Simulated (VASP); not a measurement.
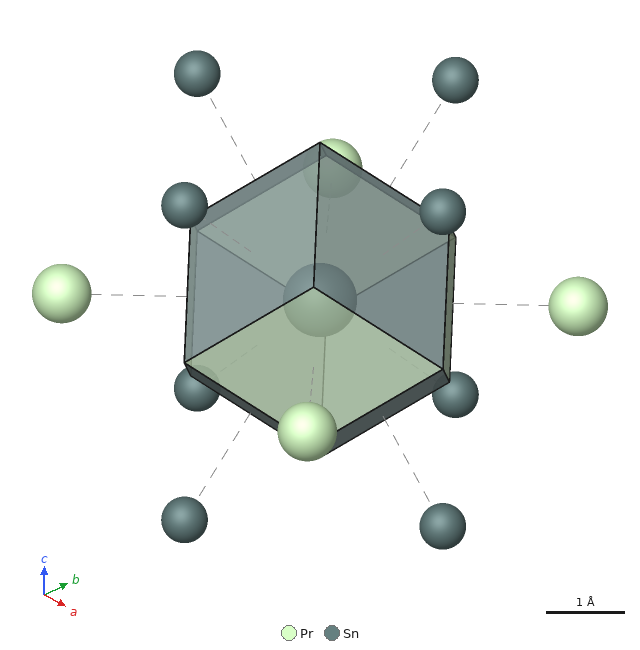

Voronoi–Dirichlet polyhedron, computed geometrically; every face belongs to one neighbour and no atomic radii are used. Central atom: Sn (3c) in PrSn3; faces take the colour of the neighbour behind them. Source: an entry of the Crystallography Open Database, as set up for an electronic-structure calculation.

PrSn3, space group Pm-3m (No. 221), a = 4.716 Å, b = 4.716 Å, c = 4.716 Å, α = 90.00°, β = 90.00°, γ = 90.00°

```json
{"site": "Pr", "Wyckoff": "1a", "x": "0.0000", "y": "0.0000", "z": "0.0000"}
{"site": "Sn", "Wyckoff": "3c", "x": "0.5000", "y": "0.5000", "z": "0.0000"}
```

Give the Voronoi index ⟨n3,n4,n5,n6,…⟩ (numbers of faces with 3, 4, 5, 6 … edges).

12 faces, index ⟨0,12,0,0⟩: a rhombic dodecahedron, as in the face-centred cubic structure.

What is the volume of this Voronoi cell?

26.2 Å³, equal to the mean volume per atom.

Tabulate the neighbours by distance and solid angle.

| neighbour | faces | distance (Å) | solid angle (% of sphere) |
| --- | --- | --- | --- |
| Sn | 8 | 3.33 | 66.7 |
| Pr | 4 | 3.33 | 33.3 |

Timing: the PBE single point behind this (4 atoms in its input) needed 7.3 min on one MPI rank of Intel Xeon Platinum 8375C (Ice Lake). Command: `mpirun -np 1 vasp_std > vasp.out`. The host was shared with other jobs.
